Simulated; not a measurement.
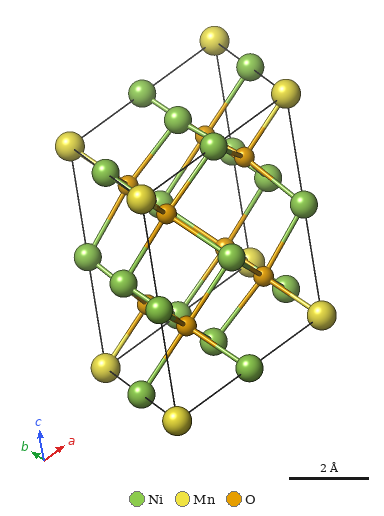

Crystal structure, ball-and-stick style, seen slightly off an axis. The simulation cell is outlined; an atom on or near a face, edge or corner is repeated at each equivalent position.

```
CELL_PARAMETERS angstrom
0.00000 4.19077 4.19077
4.19077 0.00000 4.19077
4.19077 4.19077 0.00000
ATOMIC_POSITIONS crystal
Ni 0.50000 0.00000 0.00000
Ni 0.50000 0.00000 0.50000
Ni 0.00000 0.50000 0.50000
Ni 0.00000 0.50000 0.00000
Ni 0.50000 0.50000 0.00000
Ni 0.00000 0.00000 0.50000
Mn 0.00000 0.00000 0.00000
O 0.25000 0.25000 0.25000
O 0.75000 0.75000 0.75000
O 0.76900 0.23100 0.23100
O 0.23100 0.76900 0.23100
O 0.23100 0.76900 0.76900
O 0.76900 0.23100 0.76900
O 0.23100 0.23100 0.76900
O 0.76900 0.76900 0.23100
```

Calculation details: DFT, PAW plane waves, PBE+U; a cutoff energy of 420 eV, a 4×4×4 k-point grid, Fermi-Dirac smearing of 0.1 eV, U_eff = 5.55 eV on Mn d, U_eff = 3.83 eV on Ni d, collinear spins.

**Predict the magnetic state of this cell.**

In the lowest state found: ferrimagnetic (within this cell). Site moments: 1 Mn +2.9 μB, 3 Ni +1.6 μB and 3 Ni −1.6 μB. The net spin moment of the whole cell is 3.0 μB.

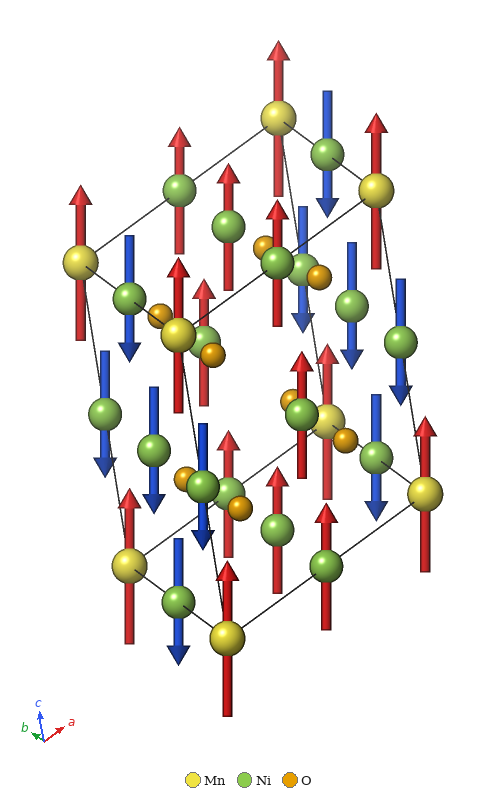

Arrows are the site magnetic moments above 0.25 μB (those induced on non-metal atoms are left out); longer means larger, and red and blue are up and down (without spin-orbit coupling the axis itself is arbitrary).

The geometry is that of a structure as deposited in the Crystallography Open Database, scaled to 102.2 % of the listed volume, without relaxation. It went into a calculation with the program.

Time and hardware: the run behind this (15 atoms in its input) needed 3.3 min on 2 threads (processor not recorded). The program was a development build.
